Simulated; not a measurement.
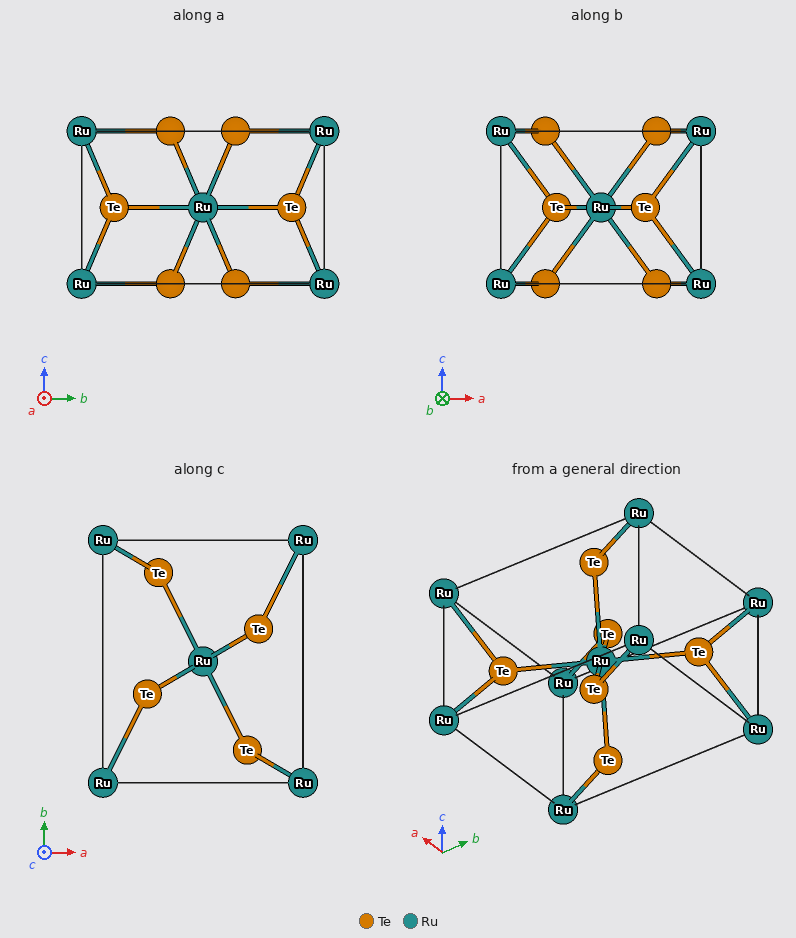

An orthographic ball-and-stick view of the structure, along the a axis, along the b axis, along the c axis and from a general direction. The conventional unit cell is drawn as a box.

The bonds drawn are Ru–Te up to 3.27 Å, Te–Te up to 3.20 Å (cut-off distances).

**Determine the stoichiometry.**

Te₂Ru. The cell holds 4 Te, 2 Ru, counting shared atoms by their share.

**What lattice type does the structure have?**

Primitive orthorhombic.

**In how many dimensions do the bonds extend?**

The bonds build a three-dimensional framework.

The starting point was a structure as deposited in the Crystallography Open Database. Earlier steps of the study, as a rule a relaxation of our own, may have changed the cell and positions, so they can lie some per cent off the listed ones. It was run through an electronic-structure code as a DFT input.

Time and hardware: a run of the calculation behind this (6 atoms in its input, 2 SCF iterations) took 42 s (wall time) on one thread of Arm Neoverse V2, with a peak memory of 0.76 GiB. The host was shared with other jobs. The program was a development build.
